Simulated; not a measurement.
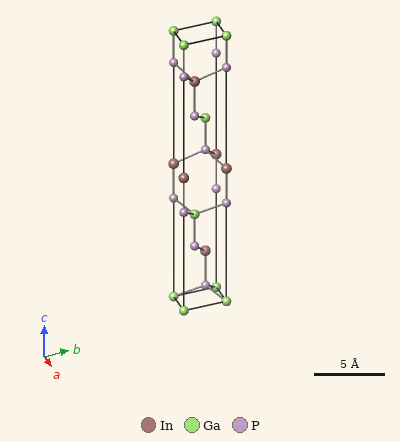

The structure as given in the input (ball-and-stick view of the cell 3 times as large as that of the calculation, set on its symmetry axes, seen slightly off an axis). Near neighbours in the crystal (not all of them lie inside the picture): In has 4 P at 2.52 to 2.58 Å; Ga has 4 P at 2.38 to 2.45 Å; P has 1 Ga at 2.38 Å and 3 In at 2.52 Å; P has 3 Ga at 2.45 Å and 1 In at 2.58 Å.

InGaP₂: single-point calculation

The run: single-point calculation of InGaP₂ (R3m, 4 atoms in the cell). Method and program: DFT PBE, scalar-relativistic, plane waves, PAW, no spin polarisation.

The structure derives from a Materials Project entry.

## What the program printed
```
Warning: crystal.symmetry: narrowed to the stabiliser of the k-point mesh — unitary ops 6 → 2; excluded 4 operations that carry a point of the 12×12×10 mesh (shift [0, 0, 0]) off the mesh (the run samples exactly the mesh kpoints.mp_grid names, as under crystal.symmetry.detect: false, and its converged state has the mesh's symmetry, not the crystal's; ε∞, the Born charges and the force constants of a linear response (`dielectric:` by the response, `phonons.method: dfpt`) are averaged over those of the crystal's operations that the state keeps within a tolerance, where `mesh_tensors`, `unaveraged_element` or `gamma_mean_max_change_ev_ang2` stands beside them; a row that `dielectric.field_direction` solves alone is averaged likewise, with nothing beside; a Γ-centred mesh of equal divisions is mapped onto itself by every operation and keeps the whole group, as does a half-shifted one under kpoints.further_shifts: images)
Engine: dft, aarch64-unknown-linux-gnu
Pseudopotentials: kind: paw
Pseudopotential: In, paw, valence charge 13, recommended cutoff 420 eV (normal), In.paw
Pseudopotential: Ga, paw, valence charge 13, recommended cutoff 420 eV (normal), Ga.paw
Pseudopotential: P, paw, valence charge 5, recommended cutoff 420 eV (normal), P.paw
Functional definition: PBE
  parameter kappa = 0.804
  parameter beta = 0.06672455060314922
  exchange = pbe_x(kappa = kappa, mu = beta*pi^2/3)
  correlation = pbe_c(beta = beta)
Crystal: 4 atoms, lattice volume = 94.462 Å³
Basis set: ecut = 500 eV, 2437 PW (Γ), exchange–correlation on 60×60×108 points (8 copies of the dense FFT grid, shifted against one another)
Bands: 22, of which v1, the nominal top of the filled ones, is band 18 counted from 1 (17 counted from 0)
Symmetry: 2 space group operations
k-points: 398 of 1440 (time reversal used)
Non-local potential: In, projectors of the file, l = 0: 2, l = 1: 2, l = 2: 2, l = 3: 2
Non-local potential: Ga, projectors of the file, l = 0: 2, l = 1: 2, l = 2: 3, l = 3: 1
Non-local potential: P, projectors of the file, l = 0: 2, l = 1: 2, l = 2: 2
PAW form: soft (Blöchl's): semilocal exchange-correlation on the pseudo side does not see the compensation charge
PAW one-centre angular grid: In, 590 points (default); XC on 64 Gauss nodes
PAW one-centre angular grid: Ga, 590 points (default); XC on 64 Gauss nodes
PAW one-centre angular grid: P, 110 points (default); XC on 64 Gauss nodes
Initial density: superposition of atomic densities (neutral atoms: chi_scale 0, normalization atom), corrected by the library's trained network
Initial wavefunctions: pseudopotential atomic-orbital guess
Functional: x = pbe(κ = 0.804, μ = 0.2195149727645171), c = pbe(β = 0.06672455060314922)
SCF iter   1: F=—  HF=-10893.431081 eV  |F-HF|=—  |Δ(HF+E_count)|=         —  Δρ=1.78e-3  dr2=7.18e-3  ethr=1.77e-3  ⟨swp⟩=6.6  Hψ=45954  notcnv=0
preconditioner: auto → Resta (q_TF=auto, 2.323 Å⁻¹)  ε∞=3.9  [insulator: Δε(μ)=0.580 eV  Ē_g=13.441 eV  σ=0.050 eV  W_gap=1.00  n_scr=22 (ndim 8)  ℏωp=22.9 eV  f_vac=0.020  D(μ)=0.00/eV (n_scr^D=0)  ε∞_Penn≈3.9]
SCF iter   2: F=—  HF=-10893.426172 eV  |F-HF|=—  |Δ(HF+E_count)|=   4.91e-3  Δρ=9.44e-4  dr2=1.29e-3  ethr=1.99e-5  ⟨swp⟩=2.0  Hψ=19472  notcnv=0
SCF iter   3: F=—  HF=-10893.426028 eV  |F-HF|=—  |Δ(HF+E_count)|=   1.44e-4  Δρ=4.44e-4  dr2=2.57e-4  ethr=3.58e-6  ⟨swp⟩=2.0  Hψ=15848  notcnv=0
SCF iter   4: F=—  HF=-10893.426027 eV  |F-HF|=—  |Δ(HF+E_count)|=   5.62e-7  Δρ=1.96e-4  dr2=5.68e-5  ethr=7.15e-7  ⟨swp⟩=2.0  Hψ=15900  notcnv=0
SCF iter   5: F=—  HF=-10893.426063 eV  |F-HF|=—  |Δ(HF+E_count)|=   3.53e-5  Δρ=7.70e-5  dr2=8.86e-6  ethr=1.58e-7  ⟨swp⟩=2.5  Hψ=14228  notcnv=0
SCF iter   6: F=—  HF=-10893.426075 eV  |F-HF|=—  |Δ(HF+E_count)|=   1.23e-5  Δρ=2.48e-5  dr2=8.62e-7  ethr=2.46e-8  ⟨swp⟩=2.0  Hψ=16088  notcnv=0
SCF iter   7: F=-10893.426076 eV  HF=-10893.426076 eV  |F-HF|=3.89e-8  |Δ(HF+E_count)|=   1.42e-6  Δρ=7.49e-6  dr2=6.94e-8  ethr=2.78e-10  ⟨swp⟩=4.9  Hψ=48027  notcnv=0
SCF 1 converged in 7 iterations: F = -10893.426076 eV  dr2 = 6.94e-8
  greatest PAW one-centre occupation: 0.994 electrons in one spin orbital (limit 2), on the Ga atom at site 1 (counted from 0), in its partial waves of l = 2
SCF converged after 7 iterations
Free energy (F): -10893.426076 eV
Harris-Foulkes:  -10893.426076 eV  (|F-HF|=3.89e-8)
Internal energy: -10893.426076 eV  (E = F + TS)
E sigma→0 (E₀):  -10893.426076 eV
Fermi energy:    6.917110 eV
--- Per-component energies (eV) ---
  E_band       = -124.873480
  E_kinetic    = 497.561244
  E_local      = -3665.414168  (includes V_loc(G=0)·N_el)
  E_nonlocal   = 860.519554
  E_hartree    = 1596.292765
  E_xc         = -406.134151
  E_vxc        = -277.238333  (∫ρ·V_xc dr)
  E_paw        = -7284.331375  (= ΣΔE_a)
  E_vpaw       = -732.894025  (= ΣTr[D̂ρ^β])
  E_aug_tail   = -0.000031  (compensation charges beyond the density's cutoff)
  E_ewald      = -2491.919914
  E_smearing   = -0.000000  (= −TS)
  E_closure    = -0.000000  (closes the sum)
  Σ components = -10893.426076   (vs F -10893.426076, Δ=0.00e0)
--- Forces (eV/Å), atoms counted from 1 ---
  atom   1  In    -0.00000019     0.00000011     0.06317181
  atom   2  Ga    -0.00000002     0.00000001    -0.00623808
  atom   3  P     -0.00000025     0.00000015    -0.00973140
  atom   4  P      0.00000035    -0.00000020    -0.04722537
  max |Σ_I F_I| component: 2.30e-5 eV/Å
--- Stress (GPa, compression-positive) ---
        0.060798      -0.000001      -0.000005
       -0.000001       0.060796       0.000003
       -0.000005       0.000003       0.120052
  P = ⅓ Tr σ = 0.0805 GPa (0.805 kbar)
--- Band table (eV; the first three rows and the last of 398) ---
  k-point 0: bands = ["-8.0442", "-7.9861", "-7.9861", "-7.9279", "-7.9279", "-7.5638", "-7.5099", "-7.5099", "-7.3694", "-7.3694", "-5.1559", "-3.3665", "0.5725", "5.4803", "5.4803", "6.4648", "6.6386", "6.6386", "7.1925", "8.2457", "10.4568", "10.4568"]
  k-point 1: bands = ["-8.0440", "-7.9861", "-7.9861", "-7.9279", "-7.9279", "-7.5644", "-7.5100", "-7.5100", "-7.3694", "-7.3694", "-5.1276", "-3.4400", "0.6997", "5.4951", "5.4951", "6.0432", "6.6072", "6.6072", "7.4202", "8.3650", "10.5017", "10.5017"]
  k-point 2: bands = ["-8.0435", "-7.9859", "-7.9859", "-7.9277", "-7.9277", "-7.5659", "-7.5102", "-7.5102", "-7.3695", "-7.3695", "-5.0442", "-3.6328", "1.0533", "5.3156", "5.5372", "5.5372", "6.5231", "6.5231", "7.6193", "8.6425", "10.6132", "10.6193"]
  k-point 397: bands = ["-8.0460", "-8.0078", "-7.9639", "-7.9382", "-7.9210", "-7.6515", "-7.4692", "-7.4556", "-7.3992", "-7.3458", "-3.2364", "-2.9919", "0.6982", "1.3324", "3.6572", "3.7969", "4.5349", "5.0525", "8.6448", "9.4989", "10.9618", "11.1843"]
--- Bader charges: 4 sites ---
  site symbol  charge [e]  shift [e]
     0     In      0.8712     0.0035
     1     Ga      0.8403     0.0004
     2      P     -0.8763     0.0025
     3      P     -0.8352     0.0006
  estimated error of the sums over rays = 3.3e-4 e
```

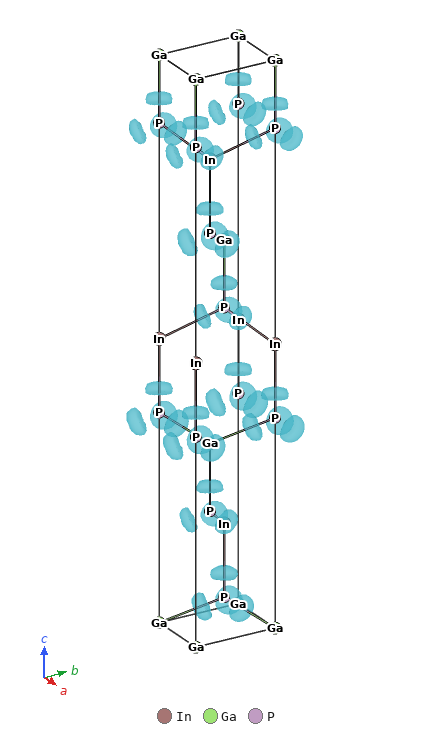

Isosurface of the ELF at 0.85 (cyan), seen slightly off an axis. Only the valence region is drawn (cores and ρ < 0.01 e/Å³ removed). Sticks mark near contacts. The outline is the cell set on symmetry axes. The ELF exceeds this value in twelve lobes of the valence shell of P pointing towards Ga and twelve lobes of the valence shell of P pointing towards In, counted in one cell of 12 atoms.  Values along some short contacts: Ga–P (2.38 Å): the ELF is about 0.75 at the midpoint. In–P (2.52 Å): the ELF is about 0.55 at the midpoint. The fields are those of the smooth PAW valence density.

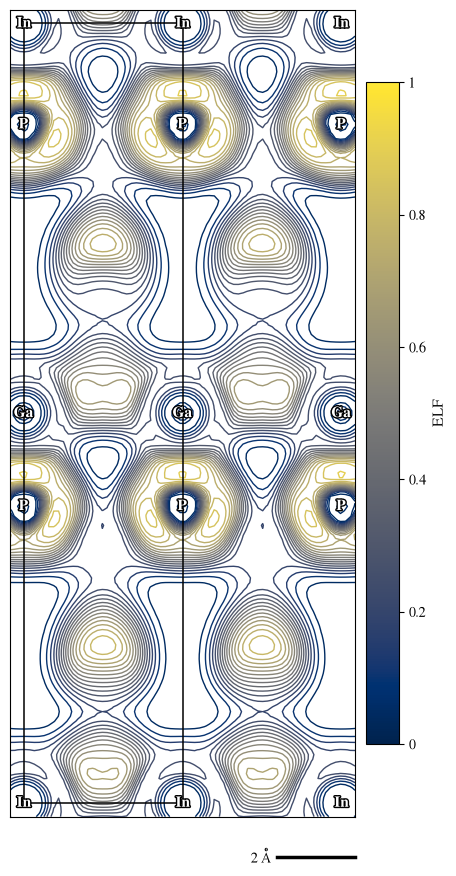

ELF on the (100) plane of the conventional cell. The section cuts through In, Ga and P sites. Ga–P (2.38 Å): the ELF is about 0.75 at the midpoint. In–P (2.58 Å): the ELF is about 0.55 at the midpoint.

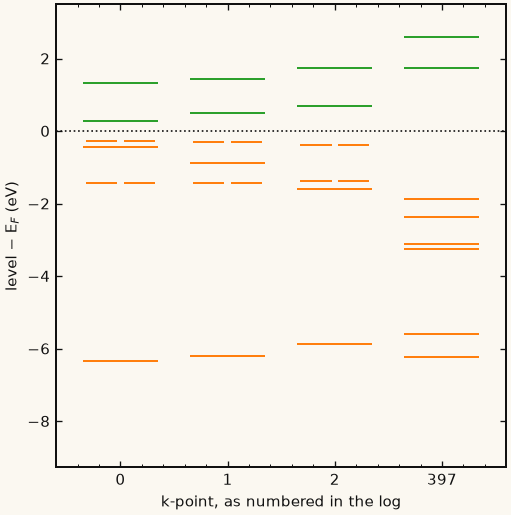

Kohn–Sham levels near the Fermi level (dotted) at the few k-points that the log prints; levels within 0.02 eV of each other stand side by side. Among these points the highest filled and lowest empty levels are 0.55 eV apart, which is the gap on the mesh.

The run was set up as follows.

## The input
```yaml
crystal:
  lattice:
    - [-2.0273717651, 3.511510903, 0.0]
    - [-4.0547435302, 0.0, 0.0]
    - [-2.0273717651, 1.1705036343, 6.6343427726]
  atoms:
    - { symbol: In, position: [0.499753, 0.499753, 0.500741] }
    - { symbol: Ga, position: [0.999781, 0.999781, 0.000657] }
    - { symbol: P, position: [0.880425, 0.880425, 0.358725] }
    - { symbol: P, position: [0.370042, 0.370042, 0.889874] }
basis:
  ecutwfc: 500
  fft_grid_basis: typed
kpoints:
  mp_grid: { grid: [12, 12, 10] }
hamiltonian:
  xc: pbe
  pseudopotentials: { kind: paw }
scf:
  occupations: { method: gaussian, width: 0.05 }
output:
  forces: true
  stress: true
  eigenvalues: true
  bader: true
  write_density: true
  volumetric_format: npy
  elf: true
```

Launch command:
```bash
dft run input.yaml --threads 2 --pin off --max-ram 4096MiB --backend cpu --events-out ev --progress --plain --runs-dir out
```

## Summary

| quantity | value |
| --- | --- |
| outcome | converged |
| space group (tolerance 0.01 Å) | R3m (160) |
| electrons treated | 36 |
| free energy | −10893.4261 eV |
| Fermi energy | 6.917 eV |
| gap on the k-point mesh | 0.55 eV |
| pressure | 0.08 GPa |
| largest force (length of the vector) | 0.063 eV/Å |
| hardware | 2 threads of Arm Neoverse N1, 98 GiB of memory available, shared host |
| wall time | 2.7 min (CPU time 5.3 min) |
| peak memory | 1 GiB |

## Notes

The program warns: the k-point mesh lowers the symmetry that the run can use.
